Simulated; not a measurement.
**Energy of Re along a strain of the cell**

System: Re (I4/mmm, 1 atom in the cell).
Method: DFT r2SCAN, scalar-relativistic, plane waves, PAW, no spin polarisation.

The 5 runs differ only in the geometry, by a strain of the cell at fixed fractional positions. Against run 3, the strain is εxx = η and εyy = η. The structure derives from an entry of the Crystallography Open Database.

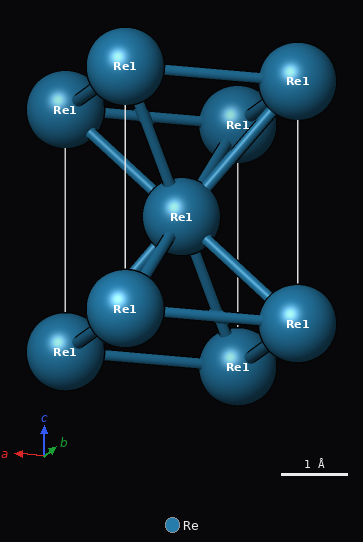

Figure 1. The structure of run 3 (ball-and-stick view of the cell 2 times as large as that of the calculation, set on its symmetry axes, seen at an oblique angle; atoms are numbered from 1 in the order of the input). An atom can appear more than once, as a periodic image.

**Input of run 3**
```yaml
crystal:
  lattice:
    - [0.0, 1.975, 1.91575]
    - [1.975, 0.0, 1.91575]
    - [1.975, 1.975, 0.0]
  atoms:
    - { symbol: Re, position: [0.0, 0.0, 0.0] }
basis:
  ecutwfc: 500
kpoints:
  mp_grid: { grid: [20, 20, 20] }
hamiltonian:
  xc: r2scan
scf:
  occupations: { method: gaussian, width: 0.15 }
output:
  forces: true
  stress: true
  eigenvalues: true
```

Command:
```bash
dft run input.yaml --threads 1 --pin off --max-ram 2560MiB --backend cpu --events-out ev --progress --plain --runs-dir out
```

Run 4 differs from it as follows:
```diff
-    - [0.0, 1.975, 1.91575]
-    - [1.975, 0.0, 1.91575]
-    - [1.975, 1.975, 0.0]
+    - [0.0, 2.004625, 1.91575]
+    - [2.004625, 0.0, 1.91575]
+    - [2.004625, 2.004625, 0.0]
```

**Results, with one run withheld**

```csv
run,strain parameter η (%),"free energy per atom, from the lowest run given (meV)",pressure (GPa)
1,−3.0000,34.51,20.42
2,−1.5000,0.00,6.81
3,0.0000,3.92,−4.88
4,1.5000,?,?
5,3.0000,107.77,−23.43
```

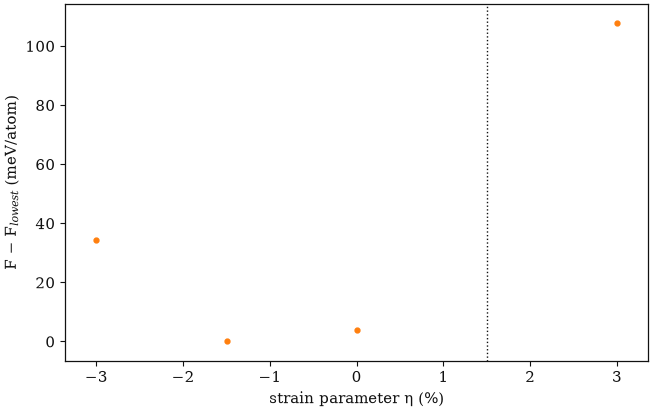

Figure 2. Free energy per atom of the runs given; the dotted line marks run 4.

What should run 4 give?

A quadratic polynomial in the coordinate, fitted to the 4 runs given, misses them by at most 1.40 meV per atom. With x = η + 0.3750, it reads F = −0.6902 + 6.6522 x + 7.5663 x² (meV per atom). At run 4 it gives 38.38 meV per atom, and the run itself gives 41.33. The fit has its minimum at η = −0.8146 %. The fit misses that run by 2.95 meV per atom.

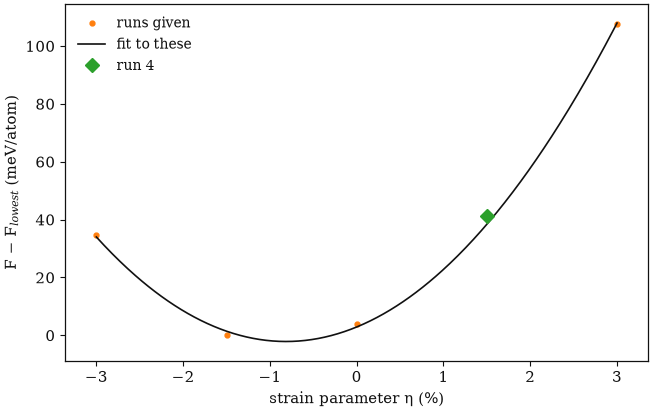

Figure 3. The fit and the withheld run.

**Output, shortened to warnings, some set-up lines, iterations and results (run 4)**
```
Basis set: ecut = 500 eV, 387 PW (Γ), exchange–correlation on 96×96×96 points (64 copies of the dense FFT grid, shifted against one another)
Symmetry: 16 space group operations
k-points: 641 of 8000
Initial density: superposition of atomic densities (neutral atoms: chi_scale 0, normalization atom), corrected by the library's trained network
[...]
SCF iter   1: F=—  HF=-10880.695493 eV  |F-HF|=—  |Δ(HF+E_count)|=         —  Δρ=9.71e-3  dr2=5.93e-3  dr2_τ=7.36e-2  ethr=1.77e-3  ⟨swp⟩=5.0  Hψ=46090  notcnv=0
SCF iter   2: F=—  HF=-10880.706641 eV  |F-HF|=—  |Δ(HF+E_count)|=   1.11e-2  Δρ=4.80e-3  dr2=7.80e-4  dr2_τ=2.81e-4  ethr=3.96e-5  ⟨swp⟩=2.2  Hψ=15826  notcnv=0
SCF iter   3: F=—  HF=-10880.707817 eV  |F-HF|=—  |Δ(HF+E_count)|=   1.18e-3  Δρ=1.86e-3  dr2=1.24e-4  dr2_τ=2.99e-5  ethr=5.20e-6  ⟨swp⟩=2.2  Hψ=9166  notcnv=0
SCF iter   4: F=—  HF=-10880.708025 eV  |F-HF|=—  |Δ(HF+E_count)|=   2.08e-4  Δρ=1.05e-4  dr2=3.48e-7  dr2_τ=2.33e-7  ethr=8.27e-7  ⟨swp⟩=2.8  Hψ=11973  notcnv=0
SCF iter   5: F=—  HF=-10880.708025 eV  |F-HF|=—  |Δ(HF+E_count)|=   4.85e-7  Δρ=1.13e-5  dr2=9.23e-9  dr2_τ=1.61e-9  ethr=2.32e-9  ⟨swp⟩=2.8  Hψ=12409  notcnv=0
SCF iter   6: F=-10880.708025 eV  HF=-10880.708025 eV  |F-HF|=2.91e-11  |Δ(HF+E_count)|=   3.92e-9  Δρ=9.78e-7  dr2=5.36e-11  dr2_τ=2.89e-11  ethr=6.15e-11  ⟨swp⟩=3.0  …
SCF 1 converged in 6 iterations: F = -10880.708025 eV  dr2 = 5.36e-11
SCF converged after 6 iterations
Free energy (F): -10880.708025 eV
Harris-Foulkes:  -10880.708025 eV  (|F-HF|=2.91e-11)
Internal energy: -10880.698717 eV  (E = F + TS)
E sigma→0 (E₀):  -10880.703371 eV
Entropy (-TS):   -0.009307 eV (-9.307 meV/atom)
Fermi energy:    22.883334 eV
--- Per-component energies (eV) ---
  E_band       = -104.804671
  E_kinetic    = 539.096306
  E_local      = -796.101793  (includes V_loc(G=0)·N_el)
  E_nonlocal   = 49.441310
  E_hartree    = 283.079594
  E_xc         = -386.000925
  E_vxc        = -339.398961  (∫ρ·V_xc dr)
  E_paw        = -8689.031443  (= ΣΔE_a)
  E_vpaw       = -141.711862  (= ΣTr[D̂ρ^β])
  E_aug_tail   = -0.000034  (compensation charges beyond the density's cutoff)
  E_vtau       = 17.711116  (kinetic-family band-sum trace: ∫τ·v_τ [+ j·A + Jᵃ·Aᵃ] dr)
  E_ewald      = -1880.710863
  E_core_change = -0.470871  (= ΣΔE_core)
  E_smearing   = -0.009307  (= −TS)
  E_closure    = -0.000000  (closes the sum)
  Σ components = -10880.708025   (vs F -10880.708025, Δ=0.00e0)
--- Forces (eV/Å), atoms counted from 1 ---
  atom   1  Re    -0.00000000     0.00000000     0.00000000
  max |Σ_I F_I| component: 1.23e-32 eV/Å
--- Stress (GPa, compression-positive) ---
      -18.519346       0.000000       0.000000
        0.000000     -18.519346       0.000000
        0.000000       0.000000      -7.606206
  P = ⅓ Tr σ = -14.8816 GPa (-148.816 kbar)
```

Notes: Spin–orbit coupling is left out, which matters for Re.

Run times: 4 timed runs behind this (r2SCAN single point) took 4.7 to 11 s of wall time each, on one thread of virtual AMD Turin (Zen 5). The hosts were shared, so the times are rough. The program was a development build.
